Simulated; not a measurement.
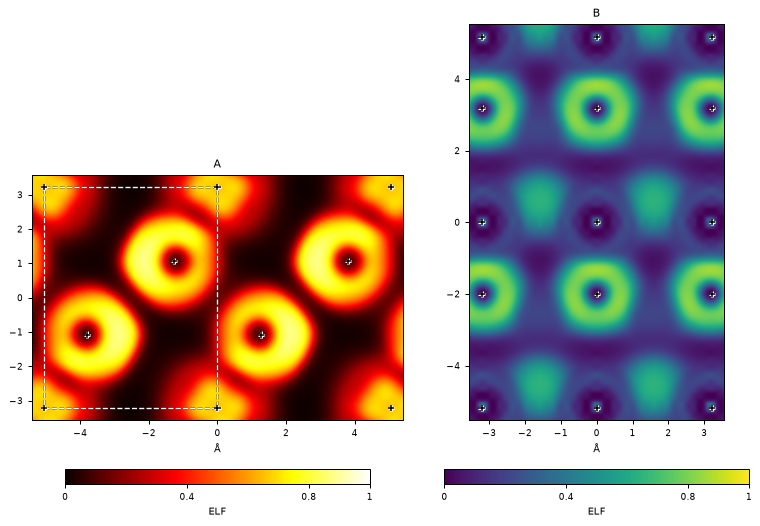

The ELF of 2 systems, each on a plane through atoms (crosses mark nuclei in the plane).

Computed with an electronic-structure code, DFT PBE, plane waves, PAW.

System 1: GaN, the (100) plane of the conventional cell. Space group P6₃mc; a cell that goes back to a database of computed crystals (as listed there, or changed since), not necessarily the ambient phase.

```
CELL_PARAMETERS angstrom
3.21154 0.00000 0.00000
-1.60577 2.78127 0.00000
0.00000 0.00000 10.35684
ATOMIC_POSITIONS crystal
Ga 0.00000 0.00000 0.28587
Ga 0.33333 0.66667 0.53735
Ga 0.66667 0.33333 0.03735
Ga 0.00000 0.00000 0.78587
N 0.33333 0.66667 0.84374
N 0.00000 0.00000 0.59304
N 0.66667 0.33333 0.34374
N 0.00000 0.00000 0.09304
```

System 2: PtSe₂, the (110) plane of the conventional cell. Space group P-3m1.

```
Pt Se
1.0
     3.72400    0.00000    0.00000
    -1.86200    3.22508    0.00000
     0.00000    0.00000    5.06200
Pt Se
1 2
Direct
  0.00000 0.00000 0.00000
  0.33333 0.66667 0.25000
  0.66667 0.33333 0.75000
```

Q: Which map belongs to which system?

A: Panel A is system 2, PtSe₂: the plane holds Pt and Se. Pt–Se (2.49 Å): the ELF is about 0.50 at the midpoint. Panel B is system 1, GaN: the plane holds Ga and N. Ga–N (2.00 Å): the ELF peaks at about 0.85 in the valence shell of N, 0.7 Å from its nucleus, and is about 0.45 at the midpoint.

Time and hardware: of two timed runs behind this (inputs of 3 to 8 atoms), the shorter took 6.5 s of wall time and the longer 8.1 s, on one thread of Intel Xeon Platinum 8259CL (Skylake/Cascade Lake) or Intel Xeon Platinum 8488C (Sapphire Rapids). The hosts were shared, so the times are rough. The program was a development build.
